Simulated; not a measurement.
## Sn$_{9}$O$_{16}$ (charge +3): geometry relaxation (part 2 of 3)

The same run, continued: Sn$_{9}$O$_{16}$ (defect cell, 25 atoms in the cell, total charge +3); DFT PBE, scalar-relativistic, plane waves, PAW, spin-polarised; cutoff 420 eV, 3×3×3 k-mesh, Gaussian smearing of 0.01 eV, collinear spins. The structure derives from a Materials Project entry. It belongs to a series of runs on one base structure; here: Sn interstitial, charge +3, atoms relaxed at the host's cell.

## Log, continued
```
relax step   5: F+E_penalty+E_count = -63327.72713200 eV  Δ(F+E_penalty+E_count) = +1.290e-5 eV  max|allowed force component| = 1.275e-1 eV/Å  Δτ_max = 0.0352 Å  (8 SCF iters, rejected (line search))
preconditioner: auto → Resta (q_TF=auto, 2.586 Å⁻¹)  ε∞=3.7  [insulator: Δε(μ)=0.171 eV  Ē_g=19.411 eV  σ=0.010 eV  W_gap=0.75  n_scr=84 (ndim 8)  ℏωp=31.6 eV  f_vac=0.040  D(μ)=6.66/eV (n_scr^D=36)  ε∞_Penn≈3.7]
spin=Collinear: Resta preconditioning applied to the charge; magnetization (m = ρ↑ − ρ↓) channel mixes plain (no charge-response kernel on spin).
the starting moments were not kept: the SCF closed with an absolute magnetisation of 2.9e-6 μB, where they sum to 1 μB in size (5 sites). That is at most 0.1 of that sum. Measured as dr2_m measures the in/out step, that magnetisation stands 5.4e-13 eV from none, at or under the dr2_threshold of 1.0e-7 eV: it is no larger than a step whose dr2_m would equal this threshold.
SCF 6 converged in 9 iterations: F = -63327.727147 eV  dr2 = 9.06e-9
relax step   6: F+E_penalty+E_count = -63327.72714654 eV  Δ(F+E_penalty+E_count) = -1.633e-6 eV  max|allowed force component| = 5.555e-2 eV/Å  Δτ_max = 0.0000 Å  (9 SCF iters, accepted)
spin=Collinear: Resta preconditioning applied to the charge; magnetization (m = ρ↑ − ρ↓) channel mixes plain (no charge-response kernel on spin).
the starting moments were not kept: the SCF closed with an absolute magnetisation of 8.8e-6 μB, where they sum to 1 μB in size (5 sites). That is at most 0.1 of that sum. Measured as dr2_m measures the in/out step, that magnetisation stands 4.5e-12 eV from none, at or under the dr2_threshold of 1.0e-7 eV: it is no larger than a step whose dr2_m would equal this threshold.
SCF 7 converged in 8 iterations: F = -63327.727139 eV  dr2 = 9.31e-8
relax step   7: F+E_penalty+E_count = -63327.72713875 eV  Δ(F+E_penalty+E_count) = +7.783e-6 eV  max|allowed force component| = 1.272e-1 eV/Å  Δτ_max = 0.0350 Å  (8 SCF iters, rejected (line search))
SCF iter   1: F=—  HF=-63327.733018 eV  |F-HF|=—  |Δ(HF+E_count)|=         —  Δρ=1.25e-3 (↑1.25e-3 ↓1.25e-3)  dr2=8.51e-3  dr2_m=1.17e-5  M=0.000 μB ∫|m|=0.001 μB  β_m=0.30  ethr=4.00e-5  ⟨swp⟩=3.0  Hψ=8032  notcnv=0  defer=494
preconditioner: auto → Resta (q_TF=auto, 2.586 Å⁻¹)  ε∞=3.7  [insulator: Δε(μ)=0.170 eV  Ē_g=19.413 eV  σ=0.010 eV  W_gap=0.75  n_scr=84 (ndim 8)  ℏωp=31.6 eV  f_vac=0.040  D(μ)=6.66/eV (n_scr^D=36)  ε∞_Penn≈3.7]
spin=Collinear: Resta preconditioning applied to the charge; magnetization (m = ρ↑ − ρ↓) channel mixes plain (no charge-response kernel on spin).
SCF iter   2: F=—  HF=-63327.730921 eV  |F-HF|=—  |Δ(HF+E_count)|=   2.10e-3  Δρ=8.34e-4 (↑8.30e-4 ↓8.34e-4)  dr2=3.64e-3  dr2_m=6.34e-6  M=0.000 μB ∫|m|=0.001 μB  β_m=0.56  ethr=3.88e-6  ⟨swp⟩=2.0  Hψ=4980  notcnv=0  defer=494
SCF iter   3: F=—  HF=-63327.729694 eV  |F-HF|=—  |Δ(HF+E_count)|=   1.23e-3  Δρ=1.36e-4 (↑1.36e-4 ↓1.36e-4)  dr2=1.65e-4  dr2_m=3.01e-7  M=0.000 μB ∫|m|=0.000 μB  β_m=0.64  ethr=1.66e-6  ⟨swp⟩=2.0  Hψ=6564  notcnv=0  defer=494
SCF iter   4: F=—  HF=-63327.729689 eV  |F-HF|=—  |Δ(HF+E_count)|=   4.35e-6  Δρ=6.97e-5 (↑6.97e-5 ↓6.94e-5)  dr2=6.61e-5  dr2_m=3.83e-8  M=0.000 μB ∫|m|=0.000 μB  β_m=0.64  ethr=7.54e-8  ⟨swp⟩=2.0  Hψ=5864  notcnv=0  defer=494
SCF iter   5: F=—  HF=-63327.729586 eV  |F-HF|=—  |Δ(HF+E_count)|=   1.04e-4  Δρ=2.01e-5 (↑2.00e-5 ↓2.01e-5)  dr2=5.45e-6  dr2_m=5.91e-10  M=0.000 μB ∫|m|=0.000 μB  β_m=0.70  ethr=3.02e-8  ⟨swp⟩=2.0  Hψ=4836  notcnv=0  defer=494
SCF iter   6: F=—  HF=-63327.729586 eV  |F-HF|=—  |Δ(HF+E_count)|=   5.68e-8  Δρ=1.43e-5 (↑1.43e-5 ↓1.42e-5)  dr2=2.13e-6  dr2_m=1.41e-10  M=0.000 μB ∫|m|=0.000 μB  β_m=0.62  ethr=2.49e-9  ⟨swp⟩=2.0  Hψ=5130  notcnv=0  defer=494
SCF iter   7: F=—  HF=-63327.729585 eV  |F-HF|=—  |Δ(HF+E_count)|=   1.90e-7  Δρ=3.76e-6 (↑3.76e-6 ↓3.76e-6)  dr2=1.37e-7  dr2_m=1.28e-10  M=0.000 μB ∫|m|=0.000 μB  β_m=0.74  ethr=9.74e-10  ⟨swp⟩=2.0  Hψ=4632  notcnv=0  defer=494
SCF iter   8: F=-63327.729586 eV  HF=-63327.729586 eV  |F-HF|=4.08e-9  |Δ(HF+E_count)|=   1.26e-7  Δρ=2.07e-6 (↑2.05e-6 ↓2.07e-6)  dr2=4.46e-8  dr2_m=1.41e-11  M=0.000 μB ∫|m|=0.000 μB  ethr=4.57e-11  ⟨swp⟩=16.0  Hψ=26759  notcnv=0
the starting moments were not kept: the SCF closed with an absolute magnetisation of 5.8e-6 μB, where they sum to 1 μB in size (5 sites). That is at most 0.1 of that sum. Measured as dr2_m measures the in/out step, that magnetisation stands 1.9e-12 eV from none, at or under the dr2_threshold of 1.0e-7 eV: it is no larger than a step whose dr2_m would equal this threshold.
SCF 8 converged in 8 iterations: F = -63327.729586 eV  dr2 = 4.46e-8
relax step   8: F+E_penalty+E_count = -63327.72958560 eV  Δ(F+E_penalty+E_count) = -2.439e-3 eV  max|allowed force component| = 1.771e-2 eV/Å  Δτ_max = 0.0175 Å  (8 SCF iters, accepted)
```

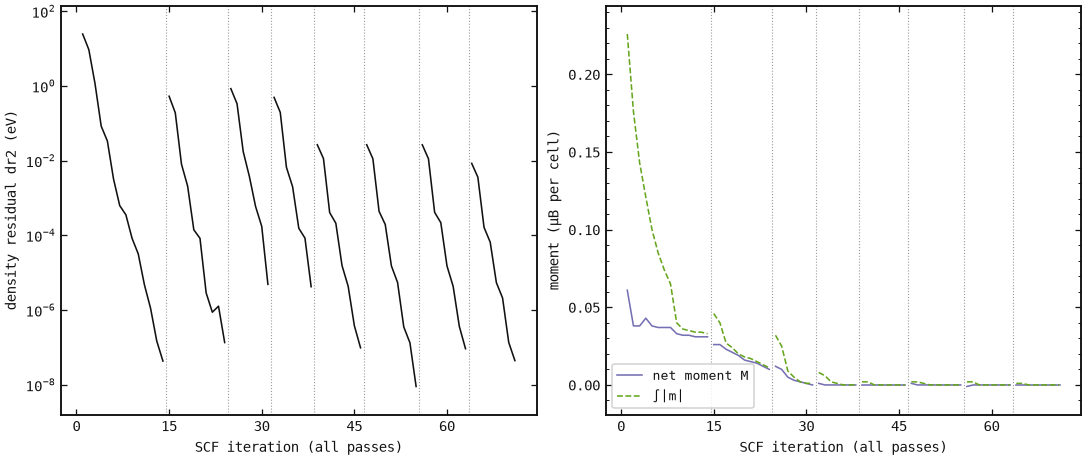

Fig. 1: Convergence of the self-consistent field: density residual dr2 and magnetic moment against the SCF iteration. The dotted lines part the SCF passes of the relaxation: geometry steps, rejected trials and re-solves on a re-selected basis. The 8 passes take 7 to 14 iterations each, 71 in all. The net moment stays at 0.0 μB per cell, and ∫|m| falls to zero.

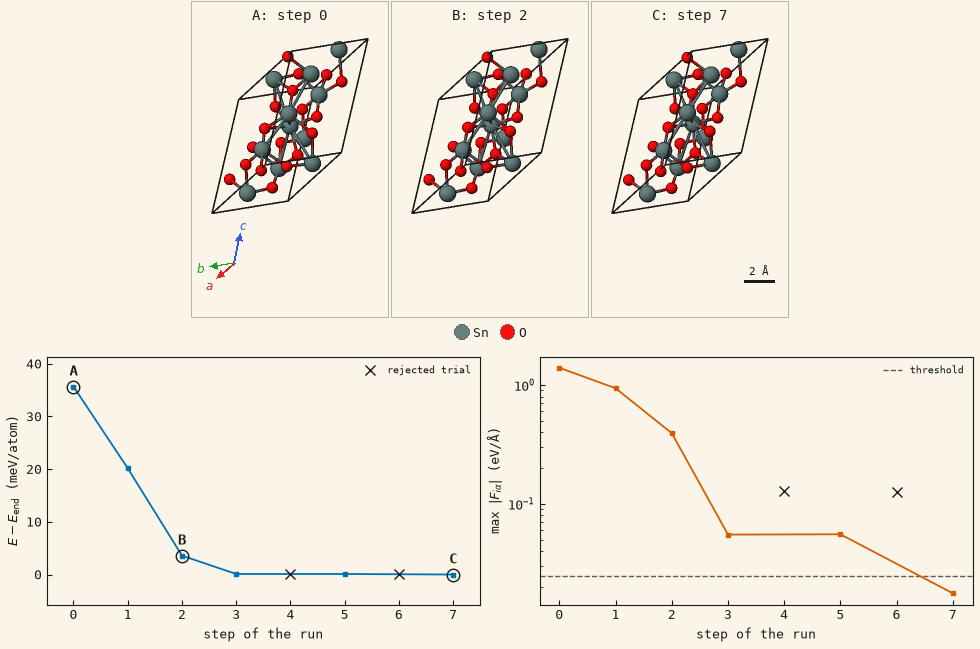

Fig. 2: Frames of the relaxation (ball-and-stick view of the cell of the calculation (origin shifted), seen at an oblique angle) above the curves, on which the letters mark them (the first geometry is step 0 here and step 1 in the log).

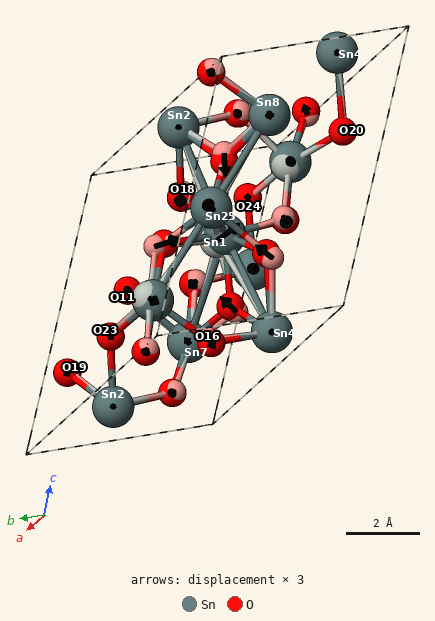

Fig. 3: Start (faint) and end (solid) with the displacements as black arrows, magnified 3 times (ball-and-stick view of the cell of the calculation (origin shifted), seen at an oblique angle). The energy falls by 35.7 meV per atom in 7 geometry steps. The largest force component goes from 1.4 to 0.018 eV/Å. The line search rejected the trial steps at points 4, 6 (counted from 0) and went back. Sn1 moves most: 0.32 Å. Largest moves by element: Sn 0.32 Å, O 0.29 Å. The cell doesn't change. Among the contacts that change: Sn1–O21 2.714 → 2.254 Å, Sn1–O22 2.698 → 2.254 Å, Sn1–O13 2.540 → 2.282 Å, Sn1–Sn7 3.252 → 3.476 Å. Among the angles that change: Sn1–O17–Sn7 107.3° → 119.7°, Sn1–O13–Sn25 72.6° → 81.8°, Sn4–O21–Sn7 126.5° → 118.7°. (Atoms are counted from 1 in the order of the input.)

```
SCF converged after 8 iterations
Magnetization: 0.0000 μB (109.5000 up, 109.5000 down)
Absolute magnetization: 0.0000 μB (∫|ρ↑−ρ↓|, with the PAW one-centre terms)
Spin contamination: 0.0000 ħ² per cell (⟨S²⟩ above its minimum at these occupations)
Per-site moments (μB) at R_I (Å): [(5.48935136317115e-8, 0.8197296462119512), (5.96507352285323e-8, 0.8398794863065462), (5.376599016570073e-8, 0.8196713245067688), (5.923842164304026e-8, 0.8398599255951014), (4.059632421629922e-8, 0.8360956173834782), (4.072361245111887e-8, 0.8361105291252399), (4.2074046785844735e-8, 0.8360827939586523), (4.145336697356732e-8, 0.8360965731911695), (1.2945819003371188e-7, 0.8197296462119512), (1.7004577711733222e-7, 0.8382978150029832), (3.00509850332624e-7, 0.8283553708729136), (1.6777781544050772e-7, 0.8382897209015974), (3.239473443584172e-7, 0.828334110152154), (1.6628216481678703e-7, 0.8382880880118392), (1.3349257949999209e-7, 0.8196713245067688), (1.73553256950023e-7, 0.8382945598547237), (1.5563373933283128e-7, 0.8216681580518109), (1.602420613206318e-7, 0.8216722459237751), (8.611843783770227e-8, 0.8790247673532322), (7.898489151500308e-8, 0.8790256860213976), (5.8164645495129835e-8, 0.8786302786337069), (5.5762333889183765e-8, 0.8786284011824991), (1.5717799723869155e-7, 0.8218448386562898), (1.569405825561021e-7, 0.8218536334516996), (1.0704129140373835e-8, 0.828334110152154)]
Free energy (F): -63327.729586 eV
Harris-Foulkes:  -63327.729586 eV  (|F-HF|=4.08e-9)
Internal energy: -63327.729253 eV  (E = F + TS)
E sigma→0 (E₀):  -63327.729419 eV
Entropy (-TS):   -0.000333 eV (-0.013 meV/atom)
Fermi energy:    12.389966 eV
--- Per-component energies (eV) ---
  E_band       = -465.964236
  E_kinetic    = 4480.521692
  E_local      = -12036.517683  (includes V_loc(G=0)·N_el)
  E_nonlocal   = 499.671470
  E_hartree    = 6410.755709
  E_xc         = -4575.869143
  E_vxc        = -2317.735042  (∫ρ·V_xc dr)
  E_paw        = -39848.728675  (= ΣΔE_a)
  E_vpaw       = -3913.449279  (= ΣTr[D̂ρ^β])
  E_aug_tail   = 0.038716  (compensation charges beyond the density's cutoff)
  E_ewald      = -18257.601339
  E_smearing   = -0.000333  (= −TS)
  E_closure    = 0.000000  (closes the sum)
  E_deformation_potential = 55.177216  (in the stress; not in F)
  Σ components = -63327.729586   (vs F -63327.729586, Δ=0.00e0)
--- Forces (eV/Å), atoms counted from 1 ---
  atom   1  Sn    -0.00919580     0.01771167     0.00036394
  atom   2  Sn    -0.00199043    -0.00123361    -0.00016679
  atom   3  Sn     0.01136255    -0.01131215     0.00047472
  atom   4  Sn    -0.00024145    -0.00051564    -0.00079748
  atom   5  Sn     0.00241159    -0.00490248    -0.00210017
  atom   6  Sn     0.00202276    -0.00675586     0.00231561
  atom   7  Sn    -0.00130936     0.00578444    -0.00152494
  atom   8  Sn    -0.00095238     0.00765448     0.00164879
  atom   9  O     -0.00160537     0.00662791    -0.00009628
  atom  10  O     -0.00560260    -0.00436718     0.00106209
  atom  11  O      0.00727647     0.00764112    -0.00002052
  atom  12  O     -0.00577050    -0.00467467    -0.00098093
  atom  13  O     -0.00817701    -0.00690063     0.00001797
  atom  14  O      0.00474117     0.00372835     0.00038375
  atom  15  O     -0.00404028    -0.01060158    -0.00014040
  atom  16  O      0.00445668     0.00351298    -0.00031568
  atom  17  O      0.00380373    -0.00185062     0.00894524
  atom  18  O      0.00407787    -0.00167770    -0.00886090
  atom  19  O      0.00151069     0.00303211    -0.00588924
  atom  20  O      0.00101044     0.00280781     0.00642939
  atom  21  O      0.00012662    -0.00365962    -0.00648380
  atom  22  O      0.00035469    -0.00356283     0.00690149
  atom  23  O     -0.00366302     0.00220256     0.00578767
  atom  24  O     -0.00392688     0.00212218    -0.00586120
  atom  25  Sn     0.00329804    -0.00081140    -0.00109261
  max |Σ_I F_I| component: 2.18e-5 eV/Å
--- Charged-cell corrections in eV (Makov–Payne, q = +3.000 e, ε = [14.025, 14.025, 10.894]) ---
  F (periodic)     = -63327.729586  (uncorrected; the corrections below are reported, never added to it)
  E_corr1          = +2.136276  (monopole, q²α_M/2ε̄L, of the cell on which ε is isotropic)
  F Makov-Payne    = -63325.593309  (F + E_corr1; no measured alignment; for a localised charge, not one spread in a band: unchecked)
  no potential alignment in this run, which stands beside a crystal: run the host's input off dft write-host-input, and read the two finished runs by dft place-levels (neither reads a slab, a wire or a sheet, whose cell leaves a vacuum)
--- Band table (eV; the first three rows and the last of 28) ---
  k-point 0 ↑: bands = ["-11.2477", "-10.9238", "-10.8672", "-10.7572", "-10.7452", "-10.5554", "-10.5489", "-10.5080", "-10.4242", "-10.3616", "-10.3614", "-10.3609", "-10.3065", "-10.2745", "-10.2732", "-10.1184", "-10.1102", "-10.0568", "-10.0126", "-9.9805", "-9.9784", "-9.9687", "-9.9270", "-9.9041", "-9.8967", "-9.8808", "-9.8191", "-9.8015", "-9.7918", "-9.7703", "-9.7680", "-9.7650", "-9.7510", "-9.7264", "-9.7260", "-9.7122", "-9.6942", "-9.6802", "-9.6694", "-9.6692", "-9.6650", "-9.6344", "-9.6326", "-9.6237", "-9.6192", "-8.9417", "-7.5776", "-7.3466", "-7.2658", "-7.2574", "-7.1004", "-6.9868", "-6.9444", "-6.8778", "-6.7915", "-6.7689", "-6.2747", "-6.1929", "-5.8526", "-5.7213", "-5.3776", "2.0109", "2.6887", "3.0341", "3.0364", "3.2106", "3.2755", "3.3176", "3.5928", "5.1248", "5.3917", "5.4074", "5.8697", "5.8828", "5.9447", "6.1160", "6.2814", "6.3298", "6.4069", "6.5805", "6.7117", "6.7567", "6.7994", "6.8482", "6.9383", "7.0663", "7.1396", "7.2948", "7.3934", "7.4565", "7.5424", "7.7102", "7.8469", "8.0959", "8.1266", "8.3656", "8.6060", "8.6338", "8.6751", "8.7498", "8.7628", "8.7726", "8.9016", "8.9989", "9.0042", "9.1279", "9.2984", "9.3855", "9.4955", "10.4256", "14.0704", "14.2535", "14.2769", "14.6013", "14.6250", "15.1717", "15.4005", "15.4856", "15.5259", "15.9560", "17.3893", "17.7973", "18.0968", "18.4073", "18.7345", "18.8798", "19.2134", "19.3972", "19.4412", "19.5761", "19.6621", "19.9670", "19.9922", "20.0366", "20.1734"]
  k-point 1 ↑: bands = ["-11.2199", "-10.8801", "-10.8656", "-10.8214", "-10.7303", "-10.6916", "-10.5458", "-10.5066", "-10.4483", "-10.4352", "-10.3691", "-10.3113", "-10.2705", "-10.2468", "-10.1570", "-10.1083", "-10.0534", "-10.0337", "-9.9925", "-9.9728", "-9.9555", "-9.9490", "-9.9452", "-9.9356", "-9.9070", "-9.8975", "-9.8517", "-9.8305", "-9.7964", "-9.7928", "-9.7646", "-9.7388", "-9.7348", "-9.7344", "-9.7184", "-9.7118", "-9.6908", "-9.6875", "-9.6736", "-9.6652", "-9.6471", "-9.6437", "-9.6403", "-9.6318", "-9.6243", "-8.8113", "-8.0903", "-7.5358", "-7.5127", "-7.3069", "-6.9330", "-6.8296", "-6.7982", "-6.7645", "-6.6568", "-6.4624", "-6.1310", "-6.1069", "-5.9510", "-5.8157", "-5.5520", "2.0598", "2.2301", "2.2631", "2.4630", "3.0825", "4.1009", "4.1964", "4.3342", "5.0543", "5.3967", "5.4290", "5.7291", "5.8484", "5.9649", "6.2727", "6.2910", "6.3404", "6.3648", "6.5766", "6.6619", "6.7149", "6.7278", "7.0509", "7.1416", "7.2144", "7.2571", "7.3583", "7.3727", "7.4392", "7.4935", "7.6229", "7.6348", "7.7355", "7.8509", "8.0075", "8.3492", "8.4983", "8.5659", "8.6423", "8.8111", "8.8663", "8.8836", "9.0317", "9.0380", "9.1325", "9.2913", "9.3784", "9.4508", "11.8307", "13.7918", "13.8524", "13.9769", "14.2670", "14.3851", "14.5014", "15.7371", "16.0367", "16.3643", "16.9152", "17.0940", "17.2241", "17.6020", "18.3362", "18.3421", "18.6528", "18.6796", "19.2807", "19.3205", "19.6883", "19.8186", "20.0668", "20.3193", "20.4511", "20.4623"]
```

Timing: the PBE relaxation behind this (25 atoms in its input) took 2.8 min of wall time on 4 threads of AMD EPYC 9R45 (Zen 5), with a peak memory of 1.7 GiB. Launch command: `dft run input.yaml --threads 4 --pin off --max-ram 10240MiB --backend cpu --events-out ev --progress --plain --runs-dir out`. The machine was shared, so the time is rough. The program was a development build.
